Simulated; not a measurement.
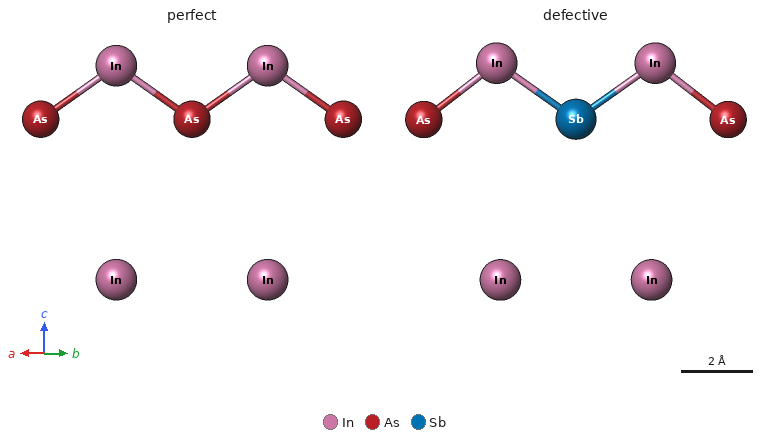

Left: perfect InAs. Right: the same region with one point defect, after relaxing the atoms in a supercell of 54 sites. Style: ball-and-stick. Shown: the atoms within 6.0 Å of one point, in a slice 3.4 Å thick across the line of sight, along [110].

These are results of an electronic-structure code, DFT, PBE, plane-wave PAW, default files, scalar-relativistic, frozen cores, not measurements. Set-up: plane-wave cutoff 420 eV; k-point mesh 2 × 2 × 2; occupations fermi dirac; smearing width 0.01 eV; no spin polarisation. The axes drawn are those of the host's conventional cell.

**Which defect is it?**

An arsenic atom is replaced by antimony.

The charge state of the cell is 0.

**What does the relaxation do around it?**

In the host the As atom has 4 In at 2.62 Å; the Sb atom ends with 4 In at 2.75 Å. Of the host's atoms, an indium atom moves furthest from its site, by 0.13 Å. Relaxing the atoms from the host's sites lowers the energy by 0.32 eV.

Run time: the run behind this (54 atoms in its input) took 2.6 min on 4 threads of Intel Xeon 6975P-C (Granite Rapids), with a peak memory of 4.7 GiB. The machine was shared, and the program was a development build.
